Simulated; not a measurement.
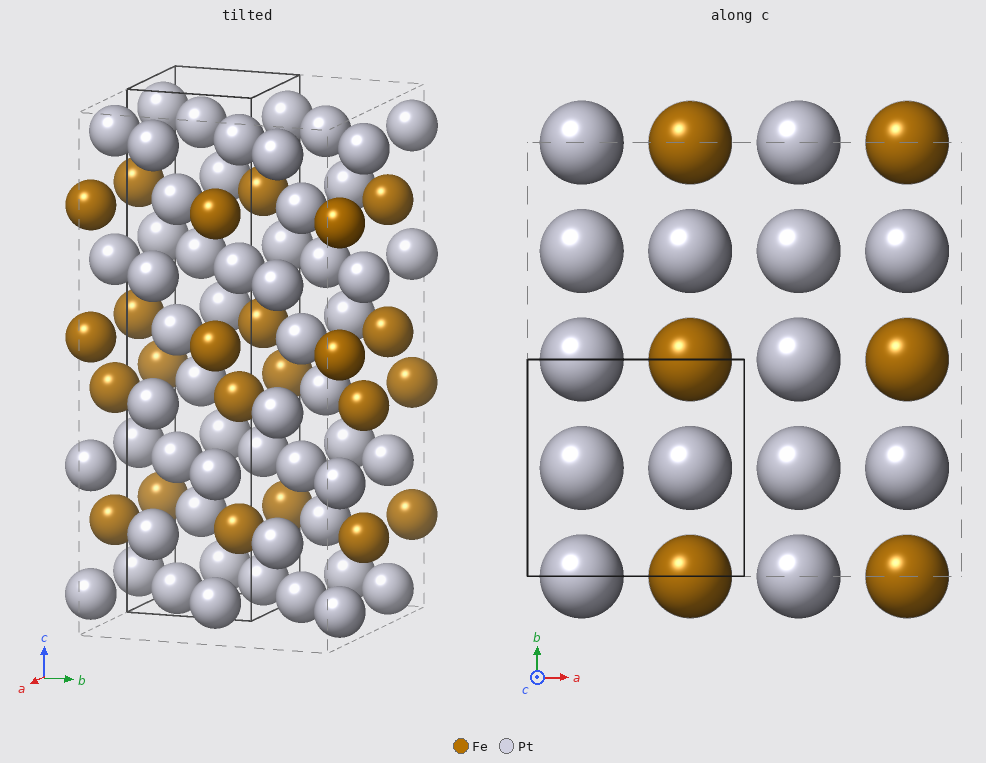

Figure: spheres-only view slightly off an axis and along the c axis. A 2×2×1 array of cells is drawn; the conventional unit cell has the solid edges. Cell: a = 3.912 Å, b = 3.912 Å, c = 15.605 Å, α = 90.00°, β = 90.00°, γ = 90.00°.

- Composition: FePt$_{3}$.
- Its lattice is primitive orthorhombic, its space group Pmma (No. 51).
- It has 16 atoms to the cell (4 Fe, 12 Pt).
- Fe takes two kinds of site: 2e with ten Pt and two Fe in a cuboctahedral arrangement (about 2.7 to 2.8 Å to Pt, 2.7 Å to Fe); 2e with twelve Pt in a cuboctahedral arrangement at about 2.7 to 2.8 Å.

The initial geometry was a structure based on an entry of the Crystallography Open Database. Earlier steps of the study may have refined or changed the cell and positions. It went into a calculation with the program.

The PBE single point behind this (16 atoms in its input) took 6.6 min of wall time on 4 threads of AMD EPYC 9R45 (Zen 5), with a peak memory of 11 GiB. The host was shared, and the program was a development build.
